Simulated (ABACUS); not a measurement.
# TiAs (P6_3/mmc) in ABACUS: equation of state

How stiff is TiAs in PBEsol, and what volume does it want? The cell is scaled to several volumes.

Everything below comes from runs of ABACUS 3.10.1. Logs are shortened: lines on timing, memory, paths and dates and some standing lists are left out, and cuts for length are marked.

## Step 1: The structure

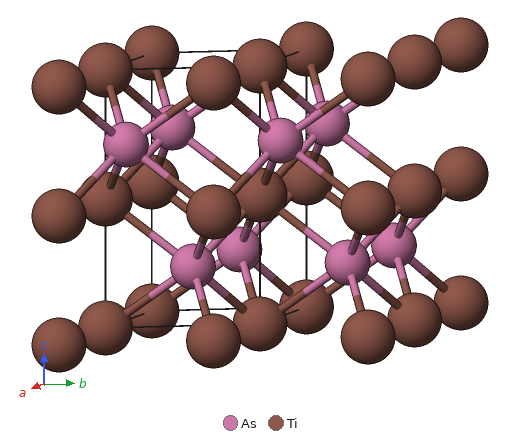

The structure, seen slightly off an axis (arsenic pink, titanium brown).

The cell is a database's computed one.

## Step 2: Equation of state, PBEsol, 16.60 Å³/atom (volume scaled by 0.94)

File INPUT:

```
INPUT_PARAMETERS
suffix              TiAs
calculation         scf
basis_type          pw
pseudo_dir          ./
symmetry            1
dft_functional      pbesol
ecutwfc             84
pseudo_rcut         7
nspin               1
nbands              33
ks_solver           dav
smearing_method     fd
smearing_sigma      0.00367493
scf_thr             1e-08
scf_nmax            100
mixing_type         broyden
mixing_beta         0.7
cal_force           1
cal_stress          1
kpar                4
```

File STRU:

```
ATOMIC_SPECIES
As 74.9216 As.upf
Ti 47.8670 Ti.upf

LATTICE_CONSTANT
1.8897261246

LATTICE_VECTORS
3.6050605546 0.0000000000 0.0000000000
-1.8025302773 3.1220740225 0.0000000000
0.0000000000 0.0000000000 5.9007005559

ATOMIC_POSITIONS
Direct

As
0.0
2
0.3333333333 0.6666666667 0.2500000000 1 1 1
0.6666666667 0.3333333333 0.7500000000 1 1 1

Ti
0.0
2
0.0000000000 0.0000000000 0.0000000000 1 1 1
0.0000000000 0.0000000000 0.5000000000 1 1 1
```

File KPT:

```
K_POINTS
0
Gamma
8 8 5 0 0 0
```

Potentials or basis: PseudoDojo NC SR 0.4.1 PBEsol standard, plane waves.

Started as:

```console
OMP_NUM_THREADS=1 mpirun -np 4 abacus > log
```

running log:

```text
ABACUS v3.10.1

               Atomic-orbital Based Ab-initio Computation at UStc

 ------------------------------------------------------------------------------------

 READING GENERAL INFORMATION
                           global_out_dir = OUT.TiAs/
                           global_in_card = INPUT
                               pseudo_dir = ./
                              orbital_dir =
                                    DSIZE = 4
                                    GSIZE = 1

 READING UNITCELL INFORMATION
                                    ntype = 2
                  lattice constant (Bohr) = 1.88973
              lattice constant (Angstrom) = 1

 READING ATOM TYPE 1
                               atom label = As
                      L=0, number of zeta = 1
                      L=1, number of zeta = 1
                      L=2, number of zeta = 1
             number of atom for this type = 2

 READING ATOM TYPE 2
                               atom label = Ti
                      L=0, number of zeta = 1
                      L=1, number of zeta = 1
                      L=2, number of zeta = 1
             number of atom for this type = 2

                        TOTAL ATOM NUMBER = 4
DIRECT COORDINATES
    atom                   x                   y                   z     mag                  vx                  vy                  vz
taud_As1            0.3333333333        0.6666666667        0.2500000000  0.0000        0.0000000000        0.0000000000        0.0000000000
taud_As2            0.6666666667        0.3333333333        0.7500000000  0.0000        0.0000000000        0.0000000000        0.0000000000
taud_Ti1            0.0000000000        0.0000000000        0.0000000000  0.0000        0.0000000000        0.0000000000        0.0000000000
taud_Ti2            0.0000000000        0.0000000000        0.5000000000  0.0000        0.0000000000        0.0000000000        0.0000000000

                          Volume (Bohr^3) = 448.184
                             Volume (A^3) = 66.4139

 Lattice vectors: (Cartesian coordinate: in unit of a_0)
             +3.60506                  +0                  +0
             -1.80253            +3.12207                  +0
                   +0                  +0             +5.9007
 Reciprocal vectors: (Cartesian coordinate: in unit of 2 pi/a_0)
            +0.277388            +0.16015                  -0
                   -0             +0.3203                  -0
                   +0                  -0           +0.169471
 The esolver type has been set to : ksdft_pw

                PAO radial cut off (Bohr) = 7

 Read in pseudopotential file is As.upf
                     pseudopotential type = NC
          exchange-correlation functional = PBESOL
                 nonlocal core correction = 1
                        valence electrons = 15
                                     lmax = 2
[... 209 lines left out ...]

                                     npwx = 5854

 Make real space PAO into reciprocal space.
       max mesh points in Pseudopotential = 701
     dq(describe PAO in reciprocal space) = 0.01
                                    max q = 1104

 number of pseudo atomic orbitals for As is 3
WARNING: norm of atomic wavefunction # 2 of atomic type As is 0.99998, renormalized
WARNING: norm of atomic wavefunction # 3 of atomic type As is 0.998504, renormalized

 number of pseudo atomic orbitals for Ti is 4
WARNING: norm of atomic wavefunction # 3 of atomic type Ti is 0.999523, renormalized
WARNING: norm of atomic wavefunction # 4 of atomic type Ti is 0.990928, renormalized

 -------------------------------------------
 SELF-CONSISTENT
 -------------------------------------------
                                 init_chg = atomic

 PW ALGORITHM --------------- ION=   1  ELEC=   1--------------------------------

 Notice: Threshold on eigenvalues was too large.
 hsover_error=0.54 > DRHO=0.159911
 Origin diag ethr = 0.01
 New diag ethr = 0.000296132

 Density error is 0.157962512416
                          Error Threshold = 0.000296132167955
----------------------------------------------------------
     Energy           Rydberg                 eV
----------------------------------------------------------
 E_KohnSham     -661.1615886477      -8995.5649043402
 E_Harris       -663.9498030261      -9033.5005071322
 E_Fermi        1.0906287107         14.8387648683
----------------------------------------------------------
[... 75 lines left out ...]
 Density error is 6.20187072082e-09
                          Error Threshold = 2.54141920472e-10
----------------------------------------------------------
     Energy           Rydberg                 eV
----------------------------------------------------------
 E_KohnSham     -661.2171679769      -8996.3210999095
 E_KS(sigma->0) -661.2159273262      -8996.3042199908
 E_Harris       -661.2175307029      -8996.3260350493
 E_band         -47.4233693581       -645.2280416294
 E_one_elec     -259.0770318821      -3524.9238545249
 E_Hartree      157.4312650448       2141.9622479579
 E_xc           -129.0298199631      -1755.5407634124
 E_Ewald        -430.5390998751      -5857.7849700927
 E_entropy(-TS) -0.0024813014        -0.0337598375
 E_descf        0.0000000000         0.0000000000
 E_exx          0.0000000000         0.0000000000
 E_Fermi        1.0589574538         14.4078553118
----------------------------------------------------------

 charge density convergence is achieved
 final etot is -8996.3210999 eV
 EFERMI = 14.407855312 eV

 STATE ENERGY(eV) AND OCCUPATIONS    NSPIN == 1
 1/8 kpoint (Cartesian) = 0.0000 0.0000 0.0000 (5769 pws)
       1       -42.5518     0.00625000
       2       -42.5144     0.00625000
       3       -21.0587     0.00625000
       4       -21.0587     0.00625000
       5       -21.0497     0.00625000
       6       -21.0497     0.00625000
[... 200 lines left out ...]
      32        16.1487    2.83701e-17
      33        17.6709    1.70278e-30

[... levels at 2 further k points ...]

------------------------------------------------------------------------------------------
 TOTAL-FORCE (eV/Angstrom)
------------------------------------------------------------------------------------------
                       As1         0.0000000000         0.0000000000         0.0000000000
                       As2         0.0000000000         0.0000000000         0.0000000000
                       Ti1         0.0000000000         0.0000000000         0.0000000000
                       Ti2         0.0000000000         0.0000000000         0.0000000000
------------------------------------------------------------------------------------------

----------------------------------------------------------------
 TOTAL-STRESS (KBAR)
----------------------------------------------------------------
        34.2285455904        -0.0000000000         0.0000000000
         0.0000000000        34.2285455896        -0.0000000000
         0.0000000000         0.0000000000        69.0220171922
----------------------------------------------------------------
 TOTAL-PRESSURE: 45.826369 KBAR

 --------------------------------------------
 !FINAL_ETOT_IS -8996.3210999095081206 eV
 --------------------------------------------
```

stdout:

```text
ABACUS v3.10.1

               Atomic-orbital Based Ab-initio Computation at UStc

%%%%%%%%%%%%%%%%%%%%%%%%%%%%%%%%%%%%%%%%%%%%%%%%%%%%%%%%%%%%%%%%%%%%%%%%%%%%%%%%%%%%%%%%%%%%%%%%%%%%%%%%%
 Warning: the number of valence electrons in pseudopotential > 5 for As: [Ar] 3d10 4s2 4p3
[... 35 lines left out ...]
 TOTAL-STRESS (KBAR)
----------------------------------------------------------------
        34.2285455904        -0.0000000000         0.0000000000
         0.0000000000        34.2285455896        -0.0000000000
         0.0000000000         0.0000000000        69.0220171922
----------------------------------------------------------------
 TOTAL-PRESSURE: 45.826369 KBAR
```

Wall time 21 s (4 MPI ranks of Intel Xeon 6975P-C (Granite Rapids), shared host); peak memory 0.64 GiB.

Results:

- Free energy: -8996.3211 eV
- Pressure: 4.6 GPa
- Band gap on the k mesh: none (metal or under the smearing width)

Caveat: there are fewer bands than atomic start orbitals, so a level may be missed at k points of high symmetry.

## Step 3: Equation of state, PBEsol, 16.96 Å³/atom (volume scaled by 0.96)

INPUT is that of step 2.

Changes to STRU since step 2:

```diff
@@ -8,5 +8,5 @@
 LATTICE_VECTORS
-3.6050605546 0.0000000000 0.0000000000
--1.8025302773 3.1220740225 0.0000000000
-0.0000000000 0.0000000000 5.9007005559
+3.6304491415 0.0000000000 0.0000000000
+-1.8152245707 3.1440611837 0.0000000000
+0.0000000000 0.0000000000 5.9422561543
```

KPT is that of step 2.

Potentials or basis: PseudoDojo NC SR 0.4.1 PBEsol standard, plane waves.

Started as:

```console
OMP_NUM_THREADS=1 mpirun -np 4 abacus > log
```

It took 23 s on 4 MPI ranks of Intel Xeon 6975P-C (Granite Rapids), shared host; peak memory 0.64 GiB.

The run converged. Its results:

* Free energy: -8996.3483 eV
* Pressure: 1.6 GPa
* Band gap on the k mesh: none (metal or under the smearing width)

Caveat: there are fewer bands than atomic start orbitals, so a level may be missed at k points of high symmetry.

## Step 4: Equation of state, PBEsol, 17.31 Å³/atom (volume scaled by 0.98)

INPUT is that of step 3.

Changes to STRU since step 3:

```diff
@@ -8,5 +8,5 @@
 LATTICE_VECTORS
-3.6304491415 0.0000000000 0.0000000000
--1.8152245707 3.1440611837 0.0000000000
-0.0000000000 0.0000000000 5.9422561543
+3.6554875130 0.0000000000 0.0000000000
+-1.8277437565 3.1657450495 0.0000000000
+0.0000000000 0.0000000000 5.9832385263
```

KPT is that of step 3.

Started as:

```console
OMP_NUM_THREADS=1 mpirun -np 4 abacus > log
```

Run time: 23 s. Hardware: 4 MPI ranks of Intel Xeon 6975P-C (Granite Rapids), shared host; peak memory 0.68 GiB.

Results (log left out):

| Property | Result |
| --- | --- |
| Free energy | -8996.3504 eV |
| Pressure | -1.1 GPa |
| Band gap on the k mesh | none (metal or under the smearing width) |

Caveat: there are fewer bands than atomic start orbitals, so a level may be missed at k points of high symmetry.

## Step 5: Equation of state, PBEsol, 17.66 Å³/atom

INPUT is that of step 4.

Changes to STRU since step 4:

```diff
@@ -8,5 +8,5 @@
 LATTICE_VECTORS
-3.6554875130 0.0000000000 0.0000000000
--1.8277437565 3.1657450495 0.0000000000
-0.0000000000 0.0000000000 5.9832385263
+3.6801875022 0.0000000000 0.0000000000
+-1.8400937511 3.1871358676 0.0000000000
+0.0000000000 0.0000000000 6.0236670400
```

KPT is that of step 4.

Started as:

```console
OMP_NUM_THREADS=1 mpirun -np 4 abacus > log
```

Run time: 24 s. Hardware: 4 MPI ranks of Intel Xeon 6975P-C (Granite Rapids), shared host; peak memory 0.68 GiB.

It converged, with:

| Property | Result |
| --- | --- |
| Free energy | -8996.3300 eV |
| Pressure | -3.5 GPa |
| Band gap on the k mesh | none (metal or under the smearing width) |

Caveat: there are fewer bands than atomic start orbitals, so a level may be missed at k points of high symmetry.

## Step 6: Equation of state, PBEsol, 18.02 Å³/atom (volume scaled by 1.02)

INPUT is that of step 5.

Changes to STRU since step 5:

```diff
@@ -8,5 +8,5 @@
 LATTICE_VECTORS
-3.6801875022 0.0000000000 0.0000000000
--1.8400937511 3.1871358676 0.0000000000
-0.0000000000 0.0000000000 6.0236670400
+3.7045603152 0.0000000000 0.0000000000
+-1.8522801576 3.2082433428 0.0000000000
+0.0000000000 0.0000000000 6.0635600373
```

KPT is that of step 5.

Potentials or basis: PseudoDojo NC SR 0.4.1 PBEsol standard, plane waves.

Started as:

```console
OMP_NUM_THREADS=1 mpirun -np 4 abacus > log
```

running log:

```text
ABACUS v3.10.1

               Atomic-orbital Based Ab-initio Computation at UStc

 ------------------------------------------------------------------------------------

 READING GENERAL INFORMATION
                           global_out_dir = OUT.TiAs/
                           global_in_card = INPUT
                               pseudo_dir = ./
                              orbital_dir =
                                    DSIZE = 4
                                    GSIZE = 1

 READING UNITCELL INFORMATION
                                    ntype = 2
                  lattice constant (Bohr) = 1.88973
              lattice constant (Angstrom) = 1

 READING ATOM TYPE 1
                               atom label = As
                      L=0, number of zeta = 1
                      L=1, number of zeta = 1
                      L=2, number of zeta = 1
             number of atom for this type = 2

 READING ATOM TYPE 2
                               atom label = Ti
                      L=0, number of zeta = 1
                      L=1, number of zeta = 1
                      L=2, number of zeta = 1
             number of atom for this type = 2

                        TOTAL ATOM NUMBER = 4
DIRECT COORDINATES
[... 354 lines left out ...]
 E_KS(sigma->0) -661.2135183737      -8996.2714445105
 E_Harris       -661.2151607846      -8996.2937906566
 E_band         -52.7389375994       -717.5500578179
 E_one_elec     -277.0508919560      -3769.4707665841
 E_Hartree      163.5901336233       2225.7579538586
 E_xc           -128.7760701574      -1752.0883201886
 E_Ewald        -418.9753693091      -5700.4523442586
 E_entropy(-TS) -0.0026411490        -0.0359346756
 E_descf        0.0000000000         0.0000000000
 E_exx          0.0000000000         0.0000000000
 E_Fermi        0.9599673720         13.0610261527
----------------------------------------------------------

 charge density convergence is achieved
 final etot is -8996.2894118 eV
 EFERMI = 13.061026153 eV

 STATE ENERGY(eV) AND OCCUPATIONS    NSPIN == 1
 1/8 kpoint (Cartesian) = 0.0000 0.0000 0.0000 (6315 pws)
       1       -44.1030     0.00625000
       2       -44.0768     0.00625000
       3       -22.3750     0.00625000
       4       -22.3750     0.00625000
       5       -22.3686     0.00625000
       6       -22.3686     0.00625000
[... 200 lines left out ...]
      32        14.5444    4.89823e-15
      33        15.9279    4.70244e-27

[... levels at 2 further k points ...]

------------------------------------------------------------------------------------------
 TOTAL-FORCE (eV/Angstrom)
------------------------------------------------------------------------------------------
                       As1         0.0000000000         0.0000000000         0.0000000000
                       As2         0.0000000000         0.0000000000         0.0000000000
                       Ti1         0.0000000000         0.0000000000         0.0000000000
                       Ti2         0.0000000000         0.0000000000         0.0000000000
------------------------------------------------------------------------------------------

----------------------------------------------------------------
 TOTAL-STRESS (KBAR)
----------------------------------------------------------------
       -61.1663686081        -0.0000000000        -0.0000000000
        -0.0000000000       -61.1663686087         0.0000000000
         0.0000000000        -0.0000000000       -48.9114417795
----------------------------------------------------------------
 TOTAL-PRESSURE: -57.081393 KBAR

 --------------------------------------------
 !FINAL_ETOT_IS -8996.2894118482690828 eV
 --------------------------------------------
```

stdout:

```text
ABACUS v3.10.1

               Atomic-orbital Based Ab-initio Computation at UStc

%%%%%%%%%%%%%%%%%%%%%%%%%%%%%%%%%%%%%%%%%%%%%%%%%%%%%%%%%%%%%%%%%%%%%%%%%%%%%%%%%%%%%%%%%%%%%%%%%%%%%%%%%
 Warning: the number of valence electrons in pseudopotential > 5 for As: [Ar] 3d10 4s2 4p3
[... 35 lines left out ...]
 TOTAL-STRESS (KBAR)
----------------------------------------------------------------
       -61.1663686081        -0.0000000000        -0.0000000000
        -0.0000000000       -61.1663686087         0.0000000000
         0.0000000000        -0.0000000000       -48.9114417795
----------------------------------------------------------------
 TOTAL-PRESSURE: -57.081393 KBAR
```

Wall time 24 s (4 MPI ranks of Intel Xeon 6975P-C (Granite Rapids), shared host); peak memory 0.68 GiB.

What came out:

```yaml
Free_energy: -8996.2894 eV
Pressure: -5.7 GPa
Band_gap_on_the_k_mesh: none (metal or under the smearing width)
```

Caveat: there are fewer bands than atomic start orbitals, so a level may be missed at k points of high symmetry.

## Step 7: Equation of state, PBEsol, 18.37 Å³/atom (volume scaled by 1.04)

INPUT is that of step 6.

Changes to STRU since step 6:

```diff
@@ -8,5 +8,5 @@
 LATTICE_VECTORS
-3.7045603152 0.0000000000 0.0000000000
--1.8522801576 3.2082433428 0.0000000000
-0.0000000000 0.0000000000 6.0635600373
+3.7286165757 0.0000000000 0.0000000000
+-1.8643082878 3.2290766755 0.0000000000
+0.0000000000 0.0000000000 6.1029349071
```

KPT is that of step 6.

Started as:

```console
OMP_NUM_THREADS=1 mpirun -np 4 abacus > log
```

It took 24 s on 4 MPI ranks of Intel Xeon 6975P-C (Granite Rapids), shared host; peak memory 0.64 GiB.

Results (log left out):

```
Free energy            : -8996.2307 eV
Pressure               : -7.6 GPa
Band gap on the k mesh : none (metal or under the smearing width)
```

Caveat: there are fewer bands than atomic start orbitals, so a level may be missed at k points of high symmetry.

## Step 8: Equation of state, PBEsol, 18.72 Å³/atom (volume scaled by 1.06)

INPUT is that of step 7.

Changes to STRU since step 7:

```diff
@@ -8,5 +8,5 @@
 LATTICE_VECTORS
-3.7286165757 0.0000000000 0.0000000000
--1.8643082878 3.2290766755 0.0000000000
-0.0000000000 0.0000000000 6.1029349071
+3.7523663662 0.0000000000 0.0000000000
+-1.8761831831 3.2496445974 0.0000000000
+0.0000000000 0.0000000000 6.1418081520
```

KPT is that of step 7.

Started as:

```console
OMP_NUM_THREADS=1 mpirun -np 4 abacus > log
```

Wall time 24 s (4 MPI ranks of Intel Xeon 6975P-C (Granite Rapids), shared host); peak memory 0.64 GiB.

Results (log left out):

```yaml
Free_energy: -8996.1558 eV
Pressure: -9.4 GPa
Band_gap_on_the_k_mesh: none (metal or under the smearing width)
```

Caveat: there are fewer bands than atomic start orbitals, so a level may be missed at k points of high symmetry.

## Step 9: Equation of state, PBEsol

Potentials or basis: PseudoDojo NC SR 0.4.1 PBEsol standard, plane waves.

No new run: the results of the series are fitted here.

What came out:

| Property | Result |
| --- | --- |
| Equilibrium volume | 17.16 Å³/atom |
| Bulk modulus at fixed shape and positions | 130 GPa |
| Pressure derivative of the bulk modulus | 4.3 |

Energy against volume, from the lowest point:
```
volume (Å³/atom)  energy (meV/atom)
          16.603               7.33
          16.957               0.53
          17.310               0.00
          17.663               5.10
          18.017              15.25
          18.370              29.92
          18.723              48.66
```

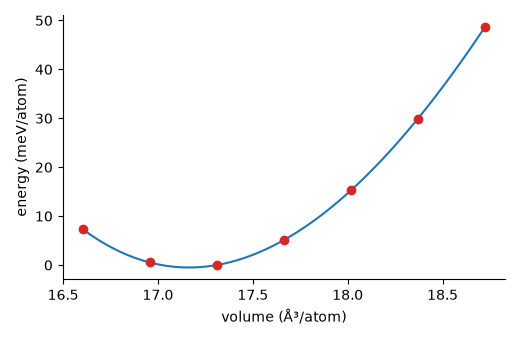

The points and the Birch-Murnaghan fit.

Caveat: the cell was scaled at fixed shape and fractional positions, which overstates the stiffness of a crystal with free parameters, most of all of layers and chains.
